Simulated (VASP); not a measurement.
# Energy of MgSe along an even scaling of the cell

System: MgSe (F-43m, 2 atoms in the cell).
Method: Kohn-Sham DFT of a periodic cell, PBE, VASP PAW PBE potentials, recommended, no spin polarisation (VASP 6.6.1).

The 7 runs differ only in the geometry, by an even scaling of the cell at fixed fractional positions. The structure derives from a Materials Project entry.

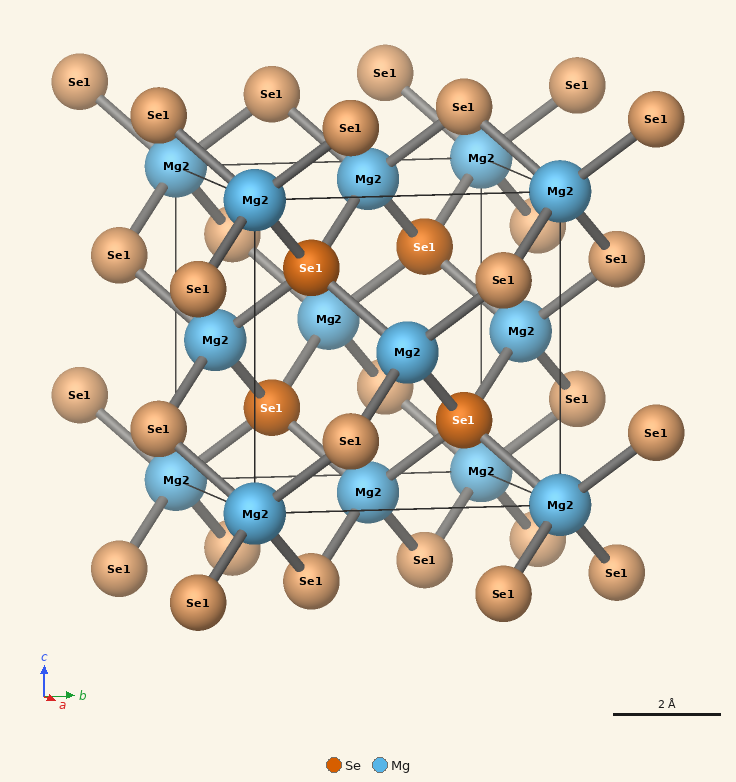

Figure 1. The structure of run 4 (ball-and-stick view of the cell 4 times as large as that of the calculation, set on its symmetry axes, seen slightly off an axis; neighbours outside the cell are drawn fainter; atoms are numbered from 1 in the order of the input).

### INCAR of run 4
```
PREC = Accurate
ENCUT = 520
EDIFF = 1E-7
ISMEAR = -1
SIGMA = 0.05
LREAL = F
LASPH = T
NELM = 80
ALGO = Normal
ISIF = 2
LWAVE = F
LCHARG = F
GGA = PE
NBANDS = 11
```

### KPOINTS of run 4
```
regular mesh
0
Gamma
  8 8 8
```

### POSCAR of run 4
```
MgSe
1.0
    0.0000000000      2.9689276942      2.9689276942
    2.9689276942      0.0000000000      2.9689276942
    2.9689276942      2.9689276942      0.0000000000
Se Mg
1 1
Direct
    0.7500000000      0.7500000000      0.7500000000
    0.0000000000      0.0000000000      0.0000000000
```

Command:
```bash
cat potpaw_PBE.64/Se/POTCAR potpaw_PBE.64/Mg/POTCAR > POTCAR
mpirun -np 1 vasp_std > vasp.out
```

Lattice vectors (Å) and fractional positions of run 4:
```
   0.000000    2.968928    2.968928
   2.968928    0.000000    2.968928
   2.968928    2.968928    0.000000
Se  0.750000  0.750000  0.750000
Mg  0.000000  0.000000  0.000000
```

Run 6 has the same physical settings and fractional positions; its lattice vectors (Å) are:
```
   0.000000    3.007997    3.007997
   3.007997    0.000000    3.007997
   3.007997    3.007997    0.000000
```

### Results, with one run withheld

```csv
run,volume per atom (Å³),"free energy per atom, from the lowest run given (meV)",pressure (GPa),gap on the mesh (eV)
1,24.600,32.28,4.88,2.94
2,25.123,18.51,3.58,2.84
3,25.646,8.79,2.40,2.75
4,26.170,2.74,1.33,2.66
5,26.693,0.00,0.37,2.57
6,27.216,?,?,?
7,27.740,3.25,−1.30,2.41
```

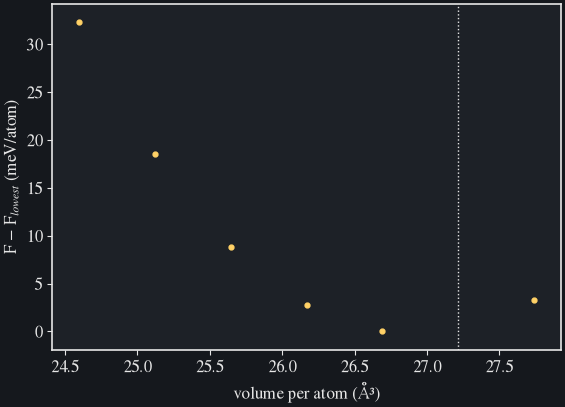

Figure 2. Free energy per atom of the runs given; the dotted line marks run 6.

Estimate the energy of run 6 from the others.

A cubic polynomial in V^(−2/3) (the Birch–Murnaghan form), fitted to the 6 runs given, misses them by at most 0.01 meV per atom. With x = V^(−2/3) − 0.11405 Å⁻², it reads F = 4.7108 + 3700.6 x + 6.9341e+05 x² + 4.2685e+05 x³ (meV per atom). At run 6 it gives 0.27 meV per atom, and the run itself gives 0.27. The slope of the fit gives a pressure −dF/dV of −0.51 GPa there, and the run prints −0.51 GPa. The fit has its minimum at 26.904 Å³ per atom, where V d²F/dV² gives 45.3 GPa: the bulk modulus at this level, since symmetry fixes the shape and the positions. The gap on the mesh goes, without turning, from 2.94 eV in run 1 to 2.41 eV in run 7; run 6 has 2.49 eV. These are gaps of this functional on this mesh, which can miss the band edges; they aren't the measured gap.

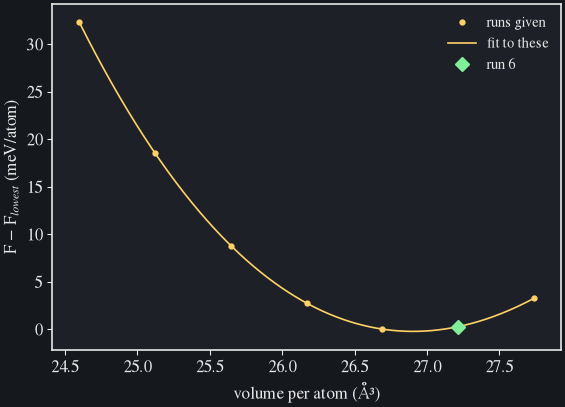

Figure 3. The fit and the withheld run.

### OSZICAR and lines of OUTCAR (run 6)
```
N       E                     dE             d eps       ncg     rms          rms(c)
DAV:   1     0.246432119955E+02    0.24643E+02   -0.32374E+03   638   0.566E+02
DAV:   2    -0.603785829460E+01   -0.30681E+02   -0.29713E+02   772   0.909E+01
DAV:   3    -0.786698155216E+01   -0.18291E+01   -0.18264E+01   774   0.253E+01
DAV:   4    -0.787947542289E+01   -0.12494E-01   -0.12493E-01   768   0.250E+00
DAV:   5    -0.787958190552E+01   -0.10648E-03   -0.10648E-03   762   0.222E-01    0.295E+00
DAV:   6    -0.754735477491E+01    0.33223E+00   -0.71710E-01   689   0.295E+00    0.177E+00
DAV:   7    -0.751337007724E+01    0.33985E-01   -0.25646E-01   725   0.191E+00    0.100E+00
DAV:   8    -0.751903019012E+01   -0.56601E-02   -0.15208E-02   737   0.638E-01    0.367E-01
DAV:   9    -0.751875567724E+01    0.27451E-03   -0.56648E-04   734   0.112E-01    0.199E-01
DAV:  10    -0.751887520811E+01   -0.11953E-03   -0.61791E-04   710   0.103E-01    0.289E-02
DAV:  11    -0.751888765499E+01   -0.12447E-04   -0.66448E-05   746   0.319E-02    0.305E-02
DAV:  12    -0.751888930248E+01   -0.16475E-05   -0.96424E-06   773   0.130E-02    0.292E-03
DAV:  13    -0.751888935925E+01   -0.56766E-07   -0.17209E-07   758   0.216E-03
   1 F= -.75188894E+01 E0= -.75188894E+01  d E =-.104779E-09
[... from OUTCAR:]
  free energy    TOTEN  =        -7.51888936 eV
  energy without entropy =       -7.51888936  energy(sigma->0) =       -7.51888936
 E-fermi :   1.4751     XC(G=0):  -8.0523     alpha+bet : -7.0858
  free  energy   TOTEN  =        -7.5188893592 eV
  energy  without entropy=       -7.5188893591  energy(sigma->0) =       -7.51888936
```

Wall times with 2 atoms in the input: PBE single point, 11 s; PBE equation of state (6 runs), 12 to 14 s each. They ran on one MPI rank of Intel Xeon Platinum 8488C (Sapphire Rapids). The times give a sense of scale, and aren't a controlled comparison. The hosts were shared with other jobs, which can slow a run.
